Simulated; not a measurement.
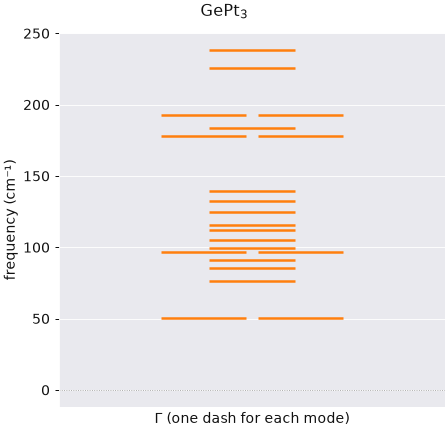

The picture above shows the zone-centre optical phonon frequencies (the three acoustic modes are left out) for GePt₃, space group C2/m (No. 12).

Structure:
```cif
data_structure
_symmetry_space_group_name_H-M 'P 1'
_symmetry_Int_Tables_number 1
_cell_length_a 5.5338
_cell_length_b 5.5338
_cell_length_c 5.4792
_cell_angle_alpha 119.460
_cell_angle_beta 119.460
_cell_angle_gamma 89.890
_cell_volume 120.66
loop_
_atom_site_label
_atom_site_type_symbol
_atom_site_fract_x
_atom_site_fract_y
_atom_site_fract_z
_atom_site_occupancy
Ge1 Ge 0.26972 0.26972 0.49831 1
Ge2 Ge 0.73028 0.73028 0.50169 1
Pt1 Pt 0.26468 0.73532 0.50000 1
Pt2 Pt 0.73532 0.26468 0.50000 1
Pt3 Pt 0.71879 0.71879 0.04365 1
Pt4 Pt 0.28121 0.28121 0.95635 1
Pt5 Pt 0.80193 0.19807 0.00000 1
Pt6 Pt 0.19807 0.80193 0.00000 1
```

How it was computed, with an electronic-structure code: harmonic phonon frequencies at the zone centre with atoms at rest in the given cell, without the long-range term of polar modes, the three translations left out, imaginary frequencies are negative; plane waves with PAW datasets, Γ-centred k mesh. Level: PBEsol, no spin polarisation.

- wave cutoff: 420 eV
- k mesh: 8×8×10
- occupations: Fermi–Dirac
- smearing width: 0.15 eV
- pressure: 0 GPa
- phonon method: linear response

Question: What do the frequencies say about stability?

Answer: No frequency is imaginary, so the structure is stable to these displacements (zone-boundary modes weren't tested here).

Question: What is the highest frequency?

Answer: The highest mode lies at 238.4 cm⁻¹.

Note: metal sensitive to the k mesh.

The computed values:

```csv
frequency (cm⁻¹)
50.5
51.2
76.1
85.7
90.8
96.5
98.0
99.2
104.8
111.9
115.8
124.6
132.3
139.5
178.3
179.8
183.3
193.0
193.0
225.6
238.4
```

The PBEsol phonon run behind this took 14 min on 4 threads of Intel Xeon 6975P-C (Granite Rapids), with a peak memory of 7.4 GiB. Launch command: `dft run input.yaml --threads 4 --pin off --max-ram 12288MiB --backend cpu --events-out ev --progress --plain --runs-dir out`. The host was shared, and the program was a development build.
